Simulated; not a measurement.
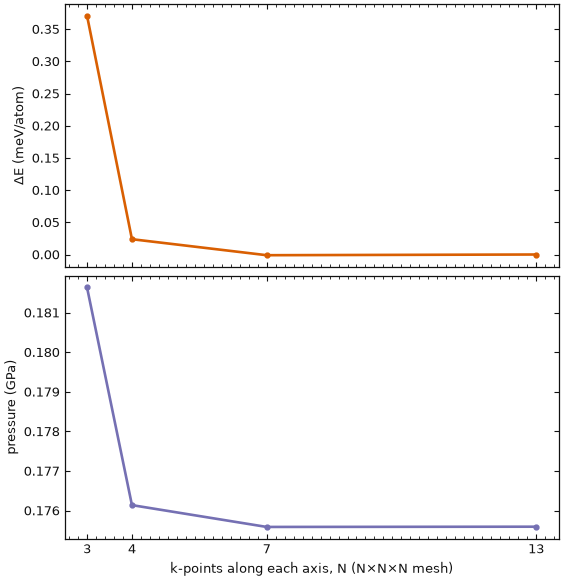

Convergence test: the k-point mesh is varied and all else is held.
- system: KF (Fm-3m, 2 atoms in the cell)
- method: DFT, r2SCAN, all-electron LAPW, scalar-relativistic; cutoff 241.94 eV, Fermi–Dirac smearing of 0.02 eV
ΔE is the free energy less its value at the densest setting, 13×13×13.

Q: From which setting is the free energy converged to 1 meV/atom?

A: The free energy is within 1 meV/atom of the densest setting's value at every setting shown, 3×3×3 included. The largest deviation is 0.4 meV/atom.

Q: And the pressure, to 0.1 GPa?

A: The pressure is within 0.1 GPa of the densest setting's value at every setting shown, 3×3×3 included. The largest deviation is 0.006 GPa.

Time and hardware: 4 timed runs behind this (inputs of 2 atoms) took 4.5 to 16 s of wall time each, on one thread (processor not recorded). The program was a development build.
